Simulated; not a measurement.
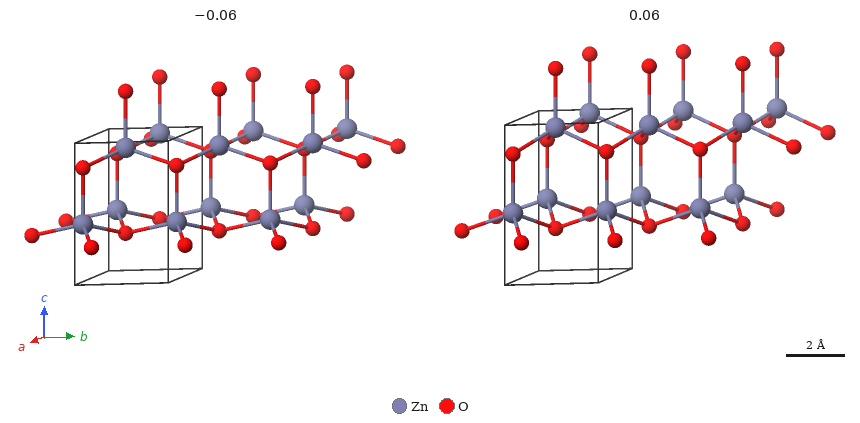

A crystal of ZnO (set up in P6_3mc), under strain along c alone (the other axes held, atoms relaxed), with energies (extrapolated to zero smearing) counted from the relaxed crystal, which is the row at zero. The picture shows the first and the last member. A ball-and-stick model of the cell of the calculation, repeated 2 × 3 × 1 with one cell outlined, seen slightly off an axis.

Computed with an electronic-structure code: DFT PBE, scalar-relativistic, plane waves, PAW. Settings: plane-wave cutoff 420 eV; k-point mesh 12 × 12 × 6; occupations gaussian; smearing width 0.02 eV; no spin polarisation; atoms relaxed in a fixed cell; force threshold 0.008 eV/Å.

```tsv
strain	energy (meV/atom)	a (Å)	c (Å)	band gap (eV)
−0.06	27.57	3.279	4.976	0.90
−0.04	12.35	3.279	5.082	0.85
−0.02	3.13	3.279	5.187	0.80
0.0	0.00	3.279	5.293	0.74
0.02	?	?	?	?
0.04	12.14	3.279	5.505	0.62
0.06	27.05	3.279	5.611	0.56
```

### Fill in the missing row.

A parabola through three neighbouring rows (0.0, 0.04, 0.06) gives, with Lagrange weights, (0.3333)(0.00) + (1.0000)(12.14) + (−0.3333)(27.05) = 3.12 meV/atom. The calculation gives 3.05 meV/atom (a = 3.279 Å, c = 5.399 Å). The estimate is 0.07 meV/atom too high. For the gap a parabola through the rows 0.0, 0.04, 0.06 gives 0.68 eV, and the calculation 0.69 eV (semilocal gaps, lower than measured ones as a rule). From the first member to the last: O–Zn 1.979 → 2.071 Å, O–Zn 1.960 → 2.031 Å.

The whole series:

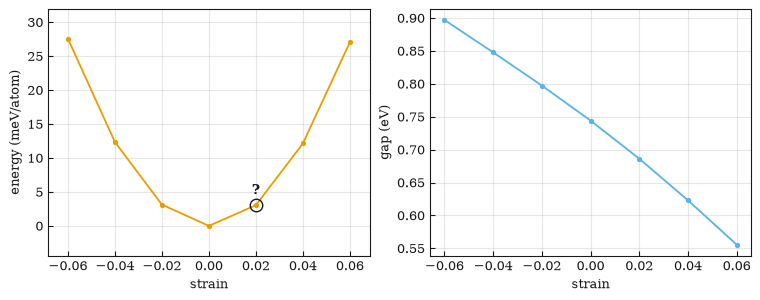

Whether another phase lies lower wasn't checked.

Wall times with 4 atoms in the input, where recorded: PBE single point, 8.1 s on one thread of Arm Neoverse V1; PBE relaxation (6 runs), 27 to 34 s each on one thread of Arm Neoverse V2. Launch command: `dft run input.yaml --threads 1 --pin off --max-ram 2560MiB --backend cpu --events-out ev --progress --plain --runs-dir out`. The times give a sense of scale, and aren't a controlled comparison. The hosts were shared, and the program was a development build.
